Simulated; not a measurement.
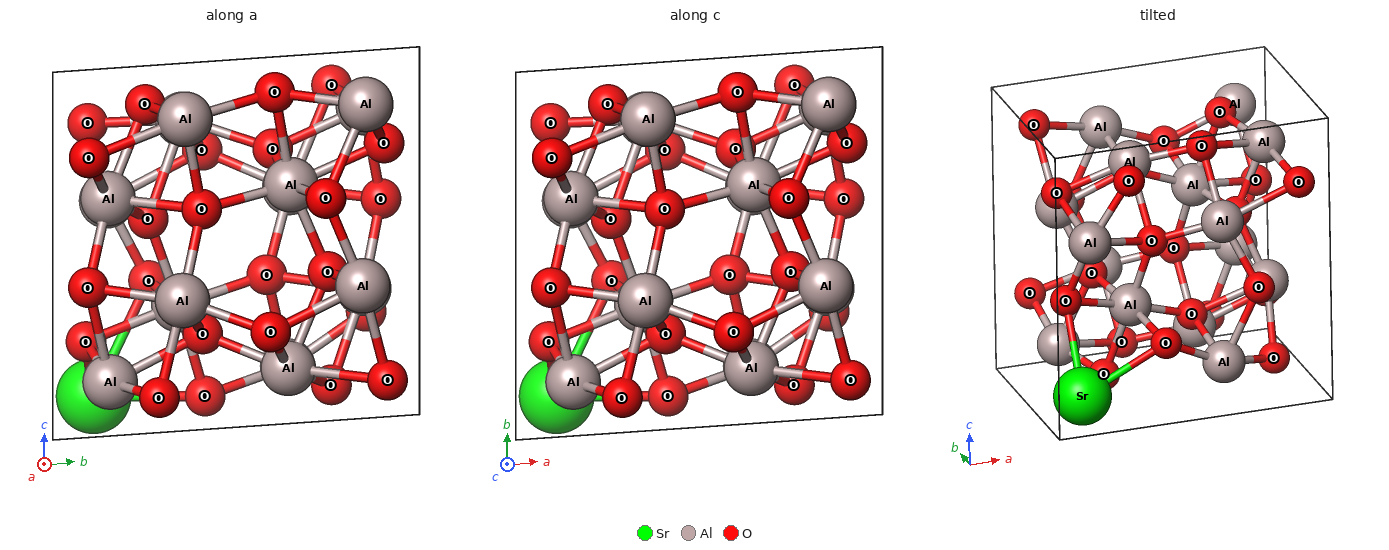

View along the a axis, along the c axis and slightly off an axis, drawn as a ball-and-stick model. The lines enclose the simulation cell; boundary atoms appear with their images. Cell: a = 7.069 Å, b = 7.069 Å, c = 7.069 Å, α = 85.73°, β = 85.73°, γ = 85.73°.

Characterise what is shown.

Formula: SrAl₁₅O₂₄. Space group: R3 (No. 146). Lattice: rhombohedral (trigonal R). Cell content 1 Sr, 15 Al, 24 O; Z = 1. Around each Al lie six O in a distorted octahedral arrangement at about 1.8 to 2.1 Å. The bonds build a three-dimensional framework.

The cell started as a structure listed in the Materials Project, repeated into a supercell with a point defect put in. The atoms were relaxed in a fixed cell with DFT PBE, scalar-relativistic, plane waves, PAW.

The PBE relaxation behind this (40 atoms in its input) took 18 s on 8 threads of Arm Neoverse V2, with a peak memory of 0.81 GiB. The host was shared with other jobs. The program was a development build.
